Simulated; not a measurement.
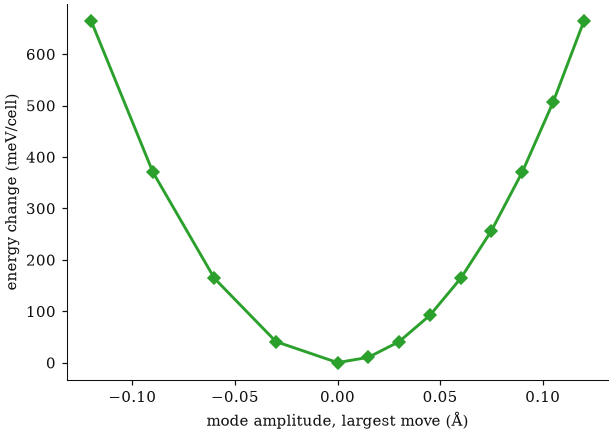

The plot gives the computed energy change against mode amplitude for C, space group P6_3/mmc (No. 194).

Structure:
```
CELL_PARAMETERS angstrom
2.50319 0.00000 0.00000
-1.25160 2.16783 0.00000
0.00000 0.00000 8.33777
ATOMIC_POSITIONS crystal
C 0.33333 0.66667 0.03137
C 0.33333 0.66667 0.53137
C 0.66667 0.33333 0.28137
C 0.66667 0.33333 0.78137
C 0.33333 0.66667 0.21863
C 0.33333 0.66667 0.71863
C 0.66667 0.33333 0.46863
C 0.66667 0.33333 0.96863
```

Displacement pattern for amplitude 1 (x, y, z for each atom, in the order of the cell):
| atom | x | y | z |
| --- | --- | --- | --- |
| C1 | 0.00 | 0.00 | −0.93 |
| C2 | 0.00 | 0.00 | 0.93 |
| C3 | 0.00 | 0.00 | 0.36 |
| C4 | 0.00 | 0.00 | −0.36 |
| C5 | 0.00 | 0.00 | 0.00 |
| C6 | 0.00 | 0.00 | 0.00 |
| C7 | 0.00 | 0.00 | 1.00 |
| C8 | 0.00 | 0.00 | −1.00 |

How it was computed, with an electronic-structure code: a normal mode of the cell frozen into a crystal at growing amplitude, by plane-wave density functional theory with PAW datasets, free energies less that of the undisturbed cell, pressure positive in compression; scalar-relativistic. Level: r2SCAN, no spin polarisation.

```json
{"setting": "wave cutoff", "value": "500 eV"}
{"setting": "k mesh", "value": "12×12×4"}
{"setting": "occupations", "value": "Gaussian"}
{"setting": "smearing width", "value": "0.05 eV"}
{"setting": "k shift", "value": "(0, 0, 0) (mesh steps)"}
{"setting": "start", "value": "relaxed"}
```

The points at mode amplitude −0.09, −0.03, 0.06 and 0.12 follow from computed ones by symmetry.

From this curve and the settings, what does the calculation give for the force along the mode, pressure and gap on the k mesh at the same points?

The force along the mode falls from 11.3 eV/Å at mode amplitude −0.120 Å to −11.3 eV/Å at 0.120 Å, and changes sign near 0.000 Å. The pressure goes from 4.409 GPa at mode amplitude −0.120 Å to 4.409 GPa at 0.120 Å, not monotonically, with a low of 0.005 GPa at 0.000 Å. The gap on the k mesh stays open and runs from 3.563 eV at mode amplitude −0.120 Å to 3.563 eV at 0.120 Å, with its largest value, 3.596 eV, at 0.000 Å.

| mode amplitude, largest move (Å) | force along the mode (eV/Å) | pressure (GPa) | gap on the k mesh (eV) |
| --- | --- | --- | --- |
| −0.120 | 11.3 | 4.409 | 3.563 |
| −0.090 | 8.3 | 2.472 | 3.578 |
| −0.060 | 5.5 | 1.098 | 3.588 |
| −0.030 | 2.7 | 0.278 | 3.594 |
| 0.000 | 0.0 | 0.005 | 3.596 |
| 0.015 | −1.4 | 0.072 | 3.595 |
| 0.030 | −2.7 | 0.278 | 3.594 |
| 0.045 | −4.1 | 0.620 | 3.591 |
| 0.060 | −5.5 | 1.098 | 3.588 |
| 0.075 | −6.9 | 1.715 | 3.583 |
| 0.090 | −8.3 | 2.472 | 3.578 |
| 0.105 | −9.8 | 3.369 | 3.571 |
| 0.120 | −11.3 | 4.409 | 3.563 |

Run times: 9 of the runs behind this (r2SCAN single point; inputs of 8 atoms) took 5.2 to 12 s of wall time each (median 9 s), on 2 threads of Arm Neoverse V1. Launch command: `dft run input.yaml --threads 2 --pin off --max-ram 5120MiB --backend cpu --events-out ev --progress --plain --runs-dir out`. The hosts were shared, so the times are rough. The program was a development build.
